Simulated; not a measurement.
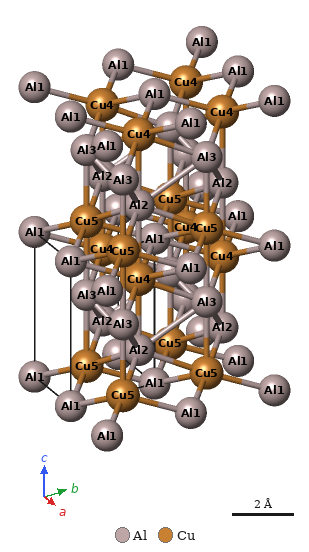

This is solid Al3Cu2 (set up in P-3m1). The picture is a ball-and-stick view of the cell of the calculation, repeated 2 × 2 × 2 with one cell outlined, seen slightly off an axis.

Computed with DFT PBEsol, scalar-relativistic, plane waves, PAW. Settings: plane-wave cutoff 420 eV; k-point mesh 12 × 12 × 8; occupations gaussian; smearing width 0.1 eV; no spin polarisation.

Change: The volume is changed by −6.0 %. The cell's shape and the atoms are relaxed at that volume.

> What does the calculation give for the changed structure?

The volume changes by −6.0 %, with a = b 4.099 → 4.013 Å (−2.1 %), c 4.982 → 4.884 Å (−2.0 %). The largest moves relative to the cell, 0.005 Å, are those of Al2 and Al3. Al3 goes along −c. By element the largest moves are Al 0.005 Å, Cu 0.004 Å. Among the bonded contacts that change: Al–Al 2.791 → 2.729 Å, Al–Cu 2.493 → 2.440 Å, Al–Cu 2.556 → 2.506 Å, Al–Cu 2.537 → 2.488 Å. The space group stays P-3m1 (No. 164). Energy change: +20.5 meV per atom. The pressure goes from 0.0 to 8.1 GPa. Both are metals.

The changed structure in the same view:

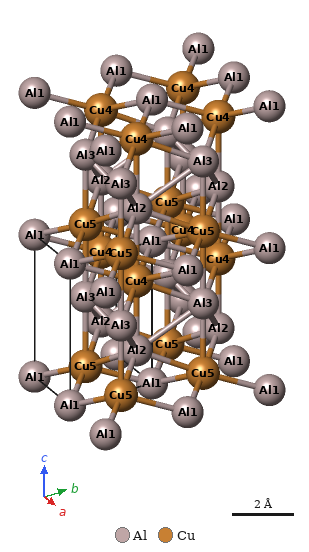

Wall time of the runs with 5 atoms in the input: PBEsol fixed-volume relaxation, 77 s; PBEsol single point, 2.9 min. They ran on one thread of Intel Xeon Platinum 8259CL (Skylake/Cascade Lake). The times give a sense of scale, and aren't a controlled comparison. The hosts were shared with other jobs. The program was a development build.
